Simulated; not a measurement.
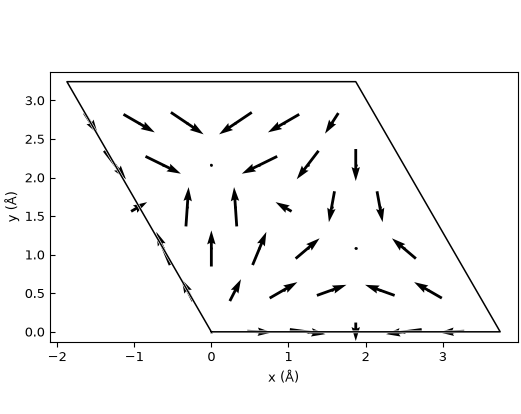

A bilayer of two SnSeS sheets (1T type) (6 atoms in the cell). The upper layer of a bilayer is slid over the lower one; relaxed at each slide: the heights of all atoms; the origin of the map has Se4 above S3. Places are given modulo a cell vector. The map is drawn in real space over the plane of the slide. Grid: 6 × 6 points; 10 points were computed and 26 follow by symmetry. All numbers below come from DFT PBE+D3(BJ), scalar-relativistic, plane waves, PAW. Settings: cutoff 420 eV, k-mesh 9×9×1, gaussian smearing 0.05 eV, no spin polarisation.

In the figure: dots at the grid points, arrows along the force (downhill), their lengths compressed, the outline of one cell of the plane.

### The arrows alone are given. Where are the wells?

The arrows converge at (2/6, 4/6) of the cell vectors; (4/6, 2/6) of the cell vectors (37 mJ/m² up) (read from the interpolated surface).

The energy map of the same scan:

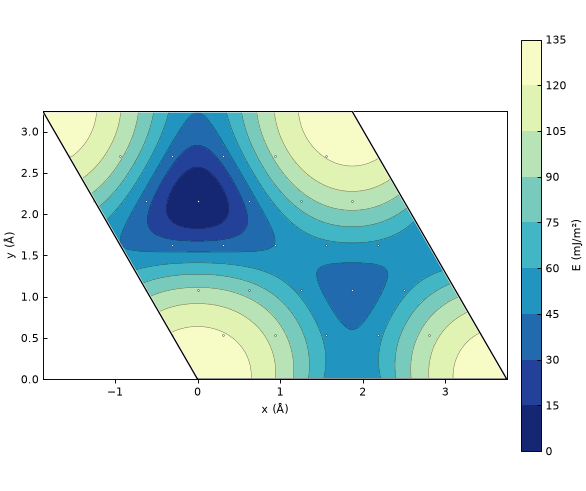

Energies are in mJ/m², from the lowest grid point; between grid points the surface is interpolated.

The run behind this (6 atoms in its input) took 4.5 min (wall time) on 4 threads of Intel Xeon 6975P-C (Granite Rapids). The command was `dft run input.yaml --threads 4 --pin off --max-ram 12288MiB --backend cpu --events-out ev --progress --plain --runs-dir out`. The host was shared, so the time is rough. The program was a development build.
